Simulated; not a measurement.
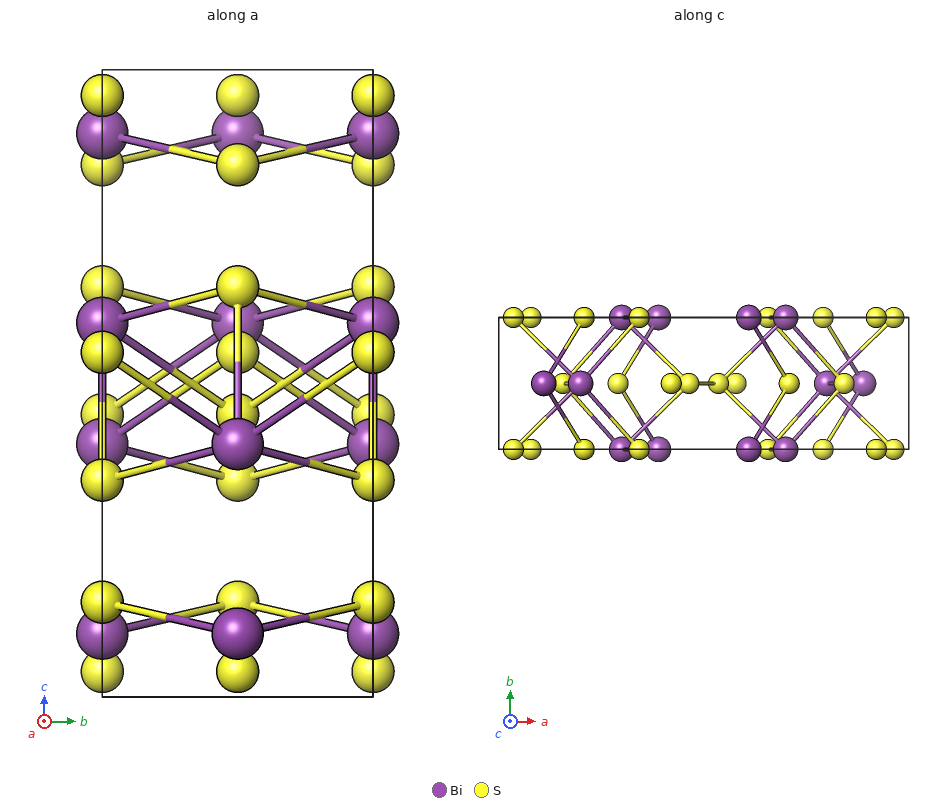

We look at a ball-and-stick model of the crystal along the a axis and along the c axis. One conventional unit cell is framed, with atoms on its boundary repeated.

BiS2, space group C2/m (No. 12), a = 15.94 Å, b = 4.09 Å, c = 11.87 Å, α = 90.00°, β = 127.16°, γ = 90.00°.

Method used: unnamed code, DFT PBE, scalar-relativistic, plane waves, PAW. It ran with an energy cutoff of 420 eV, k-points about 0.20 Å⁻¹ apart, Gaussian smearing of 0.02 eV, no spin polarisation.

### Metal or not?

A semiconductor at this level, with a gap of 1.16 eV on the k-mesh (the true edges may lie between mesh points, so the gap can be somewhat smaller).

Source of the structure: a structure listed in the Materials Project. It is drawn as it came out of a relaxation with the program, DFT PBE, scalar-relativistic, plane waves, PAW.

Cost: the PBE cell relaxation behind this (12 atoms in its input) took 2.8 min (wall time) on 4 threads of Intel Xeon 6975P-C (Granite Rapids), with a peak memory of 1.6 GiB. The host was shared, so the time is rough. The program was a development build.
